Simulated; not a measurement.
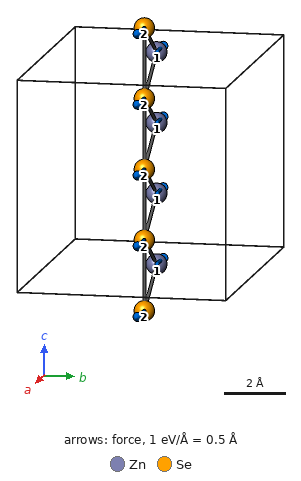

Starting geometry of a wire of composition ZnSe with the computed forces as blue arrows. The picture is a ball-and-stick view of the 3 repeat of the cell, with the vacuum cut short, seen slightly off an axis.

Case: strip chain of atoms.

Method: DFT PBE, scalar-relativistic, plane waves, PAW.

The input:
```yaml
crystal:
  lattice:
    - [11.0, 0.0, 0.0]
    - [0.0, 9.3, 0.0]
    - [0.0, 0.0, 2.3677895025]
  atoms:
    - { symbol: Zn, position: [0.4086187585, 0.5, 0.0], spin: 0.5 }
    - { symbol: Se, position: [0.5913812415, 0.5, 0.5], spin: 0.5 }
basis:
  ecutwfc: 420
kpoints:
  mp_grid: { grid: [1, 1, 27] }
hamiltonian:
  xc: pbe
scf:
  occupations: { method: gaussian, width: 0.05 }
output:
  forces: true
  stress: true
  eigenvalues: true
  populations: true
  write_density: true
  write_potential: true
  elf: true
  volumetric_format: npy
magnetization:
  spin_polarized: true
relax:
  adjacent_minimum: "off"
  f_tol: 0.01
  max_steps: 45
  cell: { fix: [a, b, alpha, beta, gamma], stress_tol: 0.03 }
```

Launched with:
```bash
dft run input.yaml --threads 2 --pin off --max-ram 5120MiB --backend cpu --events-out ev --progress --plain --runs-dir out
```

Is this structure relaxed? If not, where do the atoms go?

It isn't relaxed: the largest force vector, on Zn atoms, is 2.76 eV/Å. The atoms end up moving mostly along the starting forces (cosine between the two patterns 1.00). The largest moves relative to the structure's centre, 0.23 Å, are those of Zn1 and Se2. Largest moves by element: Zn 0.23 Å, Se 0.23 Å. Along the periodic axis the drawn cell goes c 7.103 → 7.497 Å (+5.5 %). Some distances before and after: Zn1–Se2 2.333 → 2.760 Å, Zn1–Zn1 2.368 → 2.499 Å, Se2–Se2 2.368 → 2.499 Å. Bond angles that change, for instance: Zn1–Se2–Se2 59.5° → 63.1°, Zn1–Se2–Se2 120.5° → 116.9°. The energy falls by 0.641 eV per cell of the calculation in 12 accepted moves (15 points after the start). The largest force component goes from 2.8 to 0.00094 eV/Å. The line search rejected the trial step at point 10 of the run, counted from 0. The SCF was repeated twice at an unchanged geometry on a basis and grid sized afresh for the cell, which shifted the energy by 0.6 meV per cell of the calculation at most. The program noted that the starting moments weren't kept.

Limits of the set-up: the k-point mesh may be coarse for a cell with partly filled bands.

The PBE cell relaxation behind this (2 atoms in its input) took 3.3 min of wall time on 2 threads of Arm Neoverse V1, with a peak memory of 0.54 GiB. The host was shared with other jobs. The program was a development build.
